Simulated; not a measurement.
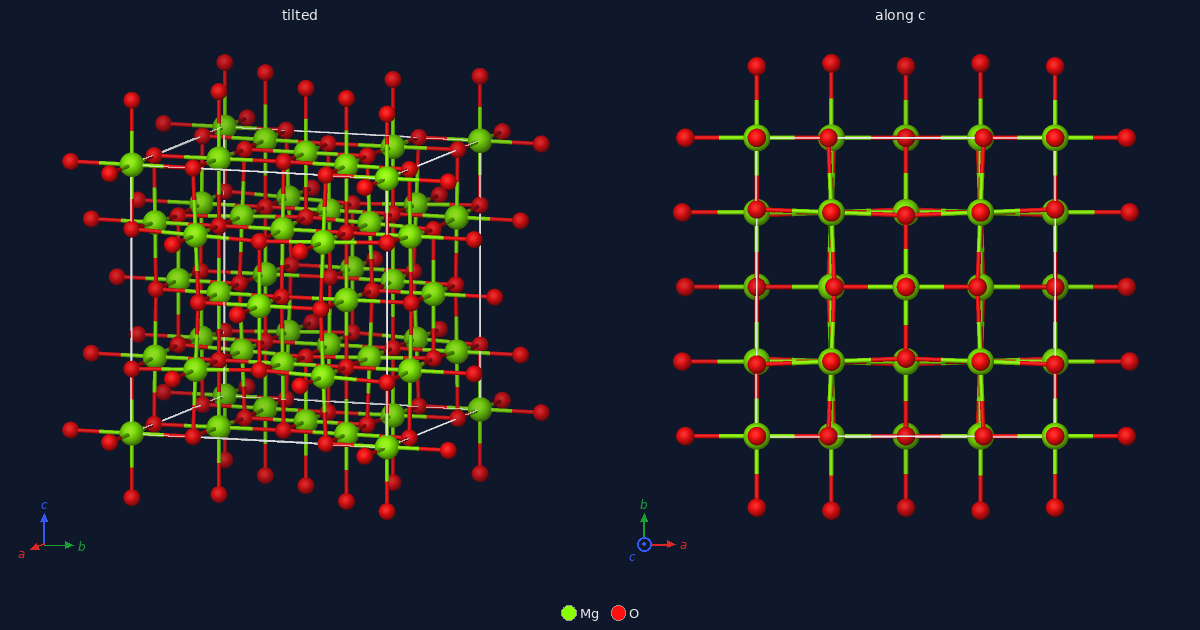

The image is a ball-and-stick drawing of a crystal, viewed slightly off an axis and along the c axis. The conventional unit cell is drawn as a box. Some neighbours outside the box are added.

Characterise what is shown.

- The structure is one of Mg$_{7}$O$_{8}$.
- The symmetry is that of Fm-3m (No. 225), on a face-centred cubic lattice.
- The cell has 60 atoms, namely 28 Mg, 32 O.
- The coordination shell of Mg holds six O in an octahedral arrangement. O takes two kinds of site: 24e with five Mg in a square pyramidal arrangement; 8c with six Mg in an octahedral arrangement.
- The bonds build a three-dimensional framework.

The structure was taken from a measured structure from the Crystallography Open Database. Later steps of the study changed the cell or its atoms. It was the input of a calculation with the program.

Time and hardware: the PBE path search behind this (15 atoms in its input) needed 5.7 min on 4 threads of Arm Neoverse V2, with a peak memory of 2 GiB. The host was shared, so the time is rough. The program was a development build.
